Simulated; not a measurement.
System: SiC, space group P6_3mc (No. 186).

Structure:
```yaml
crystal:
  lattice:
    - [-1.53878, -2.66524, 0.00000]
    - [1.53878, -2.66524, 0.00000]
    - [0.00000, 0.00000, 10.07677]
  atoms:
    - { symbol: Si, position: [0.33333, 0.33333, 0.59404] }
    - { symbol: Si, position: [0.66667, 0.66667, 0.09404] }
    - { symbol: Si, position: [0.00000, 0.00000, 0.34409] }
    - { symbol: Si, position: [0.00000, 0.00000, 0.84409] }
    - { symbol: C, position: [0.33333, 0.33333, 0.40600] }
    - { symbol: C, position: [0.66667, 0.66667, 0.90600] }
    - { symbol: C, position: [0.00000, 0.00000, 0.15666] }
    - { symbol: C, position: [0.00000, 0.00000, 0.65666] }
```

Method: rigid slide of a crystal across a plane by tilting cell vector c, one fault a cell, unrelaxed, by plane-wave density functional theory with PAW datasets, free energies less that of the undisturbed cell; scalar-relativistic. Level: r2SCAN, no spin polarisation.

wave cutoff 500 eV; k mesh 8×8×3; occupations Gaussian; smearing width 0.05 eV; k shift (0, 0, 0) (mesh steps); start relaxed; height of the cut 0 (fraction of cell vector c); slip vector (1, 0) (multiples of cell vectors a and b).

The points at slip 0.6, 0.7, 0.8 and 0.9 follow from computed ones by symmetry.

Describe the result: the fault energy, shear traction and gap on the k mesh against slip. The slip takes the values 0.0, 0.1, 0.2, 0.3, 0.4, 0.5, 0.6, 0.7, 0.8, 0.9.

The highest fault energy among the points, a lower bound to the barrier to rigid slip along this vector, is 4350 mJ/m² at slip 0.5; no local minimum, hence no metastable fault, shows among the points. The shear traction goes from 0.00 GPa at slip 0.0 to −19.40 GPa at 0.9, not monotonically, with a high of 45.29 GPa at 0.3 and a low of −45.29 GPa at 0.7. The gap on the k mesh stays open and runs from 2.598 eV at slip 0.0 to 2.178 eV at 0.9, with its least value, 0.759 eV, at 0.4. The spacing at cut is 1.89 Å.

| slip (fraction of the slip vector) | fault energy (mJ/m²) | shear traction (GPa) | gap on the k mesh (eV) |
| --- | --- | --- | --- |
| 0.0 | 0.0 | 0.00 | 2.598 |
| 0.1 | 299.3 | 19.40 | 2.178 |
| 0.2 | 1176.2 | 36.84 | 1.625 |
| 0.3 | 2476.0 | 45.29 | 1.061 |
| 0.4 | 3766.0 | 34.55 | 0.759 |
| 0.5 | 4345.7 | 0.00 | 0.842 |
| 0.6 | 3766.0 | −34.55 | 0.759 |
| 0.7 | 2476.0 | −45.29 | 1.061 |
| 0.8 | 1176.2 | −36.84 | 1.625 |
| 0.9 | 299.3 | −19.40 | 2.178 |

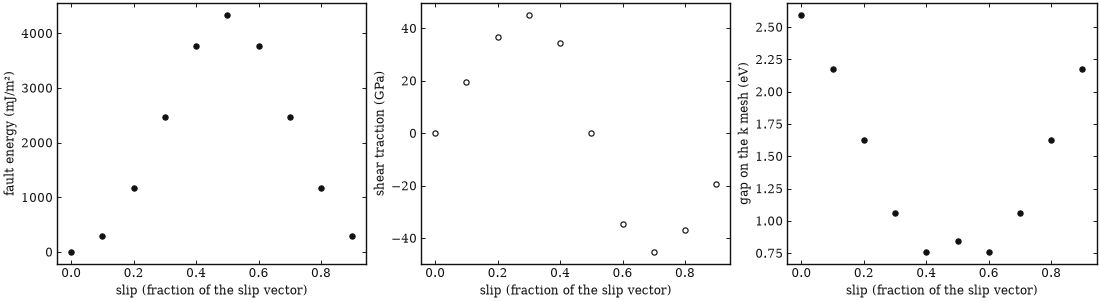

Note: odd k mesh can miss points on the zone edge.

Cost: 6 of the runs behind this (r2SCAN single point; inputs of 8 atoms) took 1.9 to 9.8 s of wall time each (median 7.8 s), on 2 threads of AMD EPYC 9R45 (Zen 5). Launch command: `dft run input.yaml --threads 2 --pin off --max-ram 5120MiB --backend cpu --events-out ev --progress --plain --runs-dir out`. The hosts were shared, and the program was a development build.
